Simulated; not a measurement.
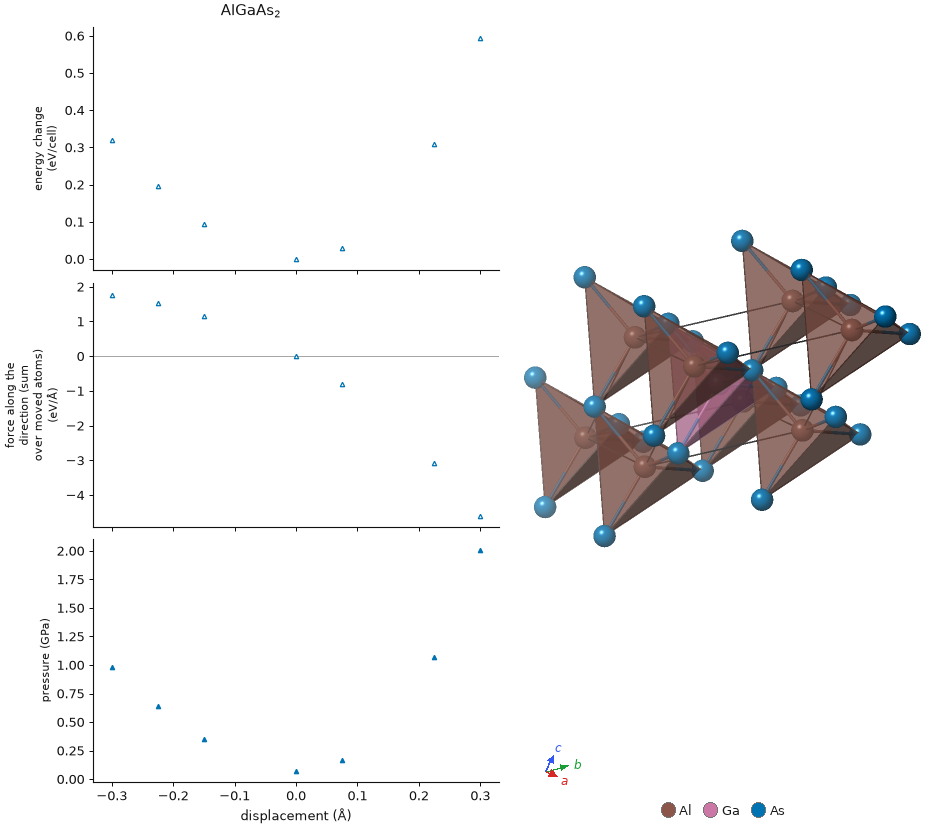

The plot gives the computed energy change, force along the direction (sum over moved atoms) and pressure against displacement for AlGaAs₂, space group R3m (No. 160). The cell is drawn beside the plot.

The given structure:
```xyz
4
Lattice="2.0057 1.1580 6.5459 -2.0057 1.1580 6.5459 0.0000 -2.3159 6.5459" Properties=species:S:1:pos:R:3 pbc="T T T"
Al    0.0000    0.0000   19.6329
Ga    0.0000    0.0000    9.8213
As    0.0000    0.0000    2.4516
As    0.0000    0.0000   12.2788
```

Calculation: one atom of a crystal moved along a line, all else fixed, by plane-wave density functional theory with PAW datasets, free energies less that of the undisturbed cell, pressure positive in compression; scalar-relativistic. Level: r2SCAN, no spin polarisation.

```csv
setting,value
wave cutoff,500 eV
k mesh,12×12×12
occupations,Gaussian
smearing width,0.05 eV
k shift,"(0, 0, 0) (mesh steps)"
start,as given
moved atom,1
direction,"(0, -0.9442, -0.3295) (Cartesian unit vector)"
```

The points at displacement −0.0750 Å, 0.1500 Å and 0.2625 Å are left out of the plot. What values does the calculation give there?

| displacement (Å) | energy change (eV/cell) | force along the direction (sum over moved atoms) (eV/Å) | pressure (GPa) |
| --- | --- | --- | --- |
| −0.0750 | 0.0259 | 0.66 | 0.150 |
| 0.1500 | 0.1268 | −1.83 | 0.480 |
| 0.2625 | 0.4374 | −3.79 | 1.494 |

Note: reference crystal is not relaxed.

Timing: 10 of the runs behind this (r2SCAN single point; inputs of 4 atoms) needed 2 to 6.5 min of wall time each (median 2 min), on 1 to 2 threads of AMD EPYC (Zen 3) or Arm Neoverse V1. Launch command of the longest: `dft run input.yaml --threads 1 --pin off --max-ram 2560MiB --backend cpu --events-out ev --progress --plain --runs-dir out`. The hosts were shared, so the times are rough. The program was a development build.
